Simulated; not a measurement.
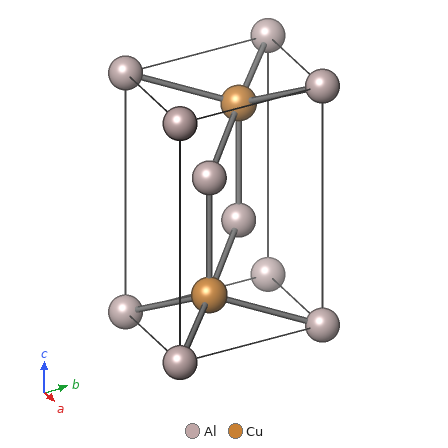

System: Al₃Cu₂, space group P-3m1 (No. 164). The picture shows the conventional cell.

The given structure:
```xyz
5
Lattice="4.1018 0.0000 0.0000 -2.0509 3.5523 0.0000 0.0000 0.0000 4.9899" Properties=species:S:1:pos:R:3 pbc="T T T"
Al    0.0000    0.0000    0.0000
Al    0.0000    2.3682    1.7473
Al    2.0509    1.1841    3.2425
Cu    0.0000    2.3682    4.1923
Cu    2.0509    1.1841    0.7975
```

How it was computed, with an electronic-structure code: third-order Birch-Murnaghan fit to density functional energies at scaled volumes of the given relaxed cell, shape and atoms relaxed at each volume (as far as symmetry leaves them free); energies count from the fitted minimum; plane waves with PAW datasets, Γ-centred k mesh. Level: r2SCAN, no spin polarisation.

```tsv
setting	value
wave cutoff	500 eV
k mesh	12×12×8
occupations	Gaussian
smearing width	0.1 eV
```

Predict the energy above the minimum and pressure against volume. The volume takes the values 12.796, 13.233, 13.669, 14.105, 14.541, 14.977, 15.414, 15.995 Å³/atom.

A third-order Birch–Murnaghan fit gives V0 = 14.54 Å³/atom, B0 = 117 GPa and B′ = 4.5. The energy above the minimum is 96.6 meV/atom at volume 12.796 Å³/atom and 44.6 meV/atom at 15.995 Å³/atom; the lowest computed point is at volume 14.541 Å³/atom (0.0 meV/atom). The pressure falls from 19.92 GPa at volume 12.796 Å³/atom to −8.90 GPa at 15.995 Å³/atom, and changes sign near 14.54 Å³/atom. The solid is metallic at every point.

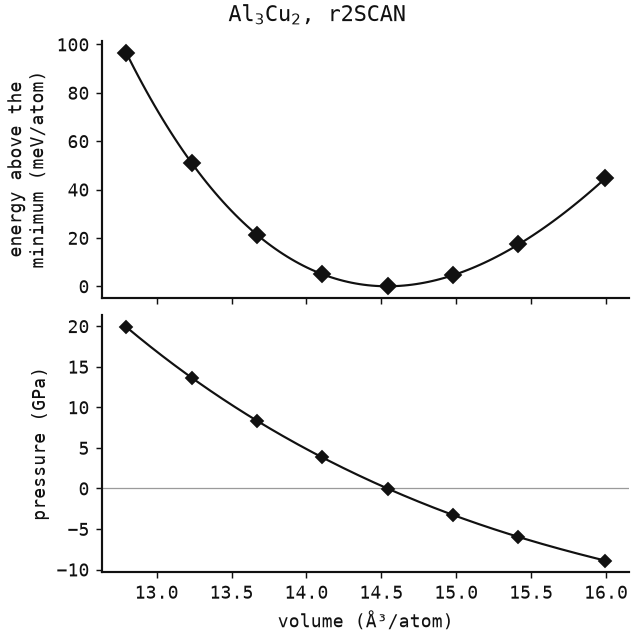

Wall time of the runs with 5 atoms in the input, where recorded: r2SCAN fixed-volume relaxation (7 runs), 35 s to 2.8 min each; r2SCAN cell relaxation, 3.2 min. They ran on one thread of AMD EPYC 9R45 (Zen 5) or Arm Neoverse V1. Launch command: `dft run input.yaml --threads 1 --pin off --max-ram 2560MiB --backend cpu --events-out ev --progress --plain --runs-dir out`. Each time covers all that its run computed. The hosts were shared, so the times are rough. The program was a development build.
